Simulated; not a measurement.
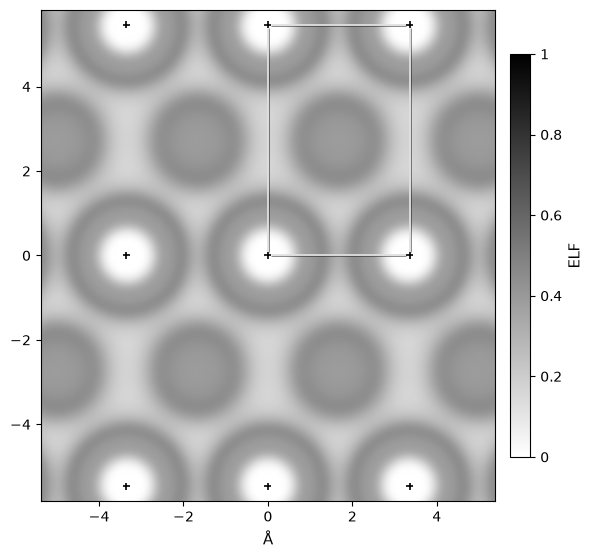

The ELF on a plane through atoms (crosses mark nuclei in the plane).

All numbers below come from Kohn-Sham DFT of a periodic cell, LDA, built-in PAW.

Candidates:
A. Sb, a = 3.35 Å, b = 3.35 Å, c = 5.47 Å, α = 90.00°, β = 90.00°, γ = 120.00°. Space group P6₃/mmc; a cell that goes back to a database of computed crystals (as listed there, or changed since), not necessarily the ambient phase; computed pressure about −3 GPa in this cell.
B. Ge, a = 3.08 Å, b = 3.08 Å, c = 3.81 Å, α = 90.00°, β = 90.00°, γ = 90.00°. Space group I4/mmm; a generated structure, not necessarily the stable one.

### Which candidate gave the map?

Candidate A: Sb on the (100) plane of the conventional cell, which holds Sb. Sb–Sb (3.35 Å): the ELF is about 0.30 at the midpoint.

Wall times: LDA band structure (2 atoms), 3.8 s on 2 threads of Arm Neoverse V1; LDA cell relaxation, 10 s on 2 threads of Arm Neoverse V2. This isn't a like-for-like benchmark. The hosts were shared, so the times are rough. The program was a development build.
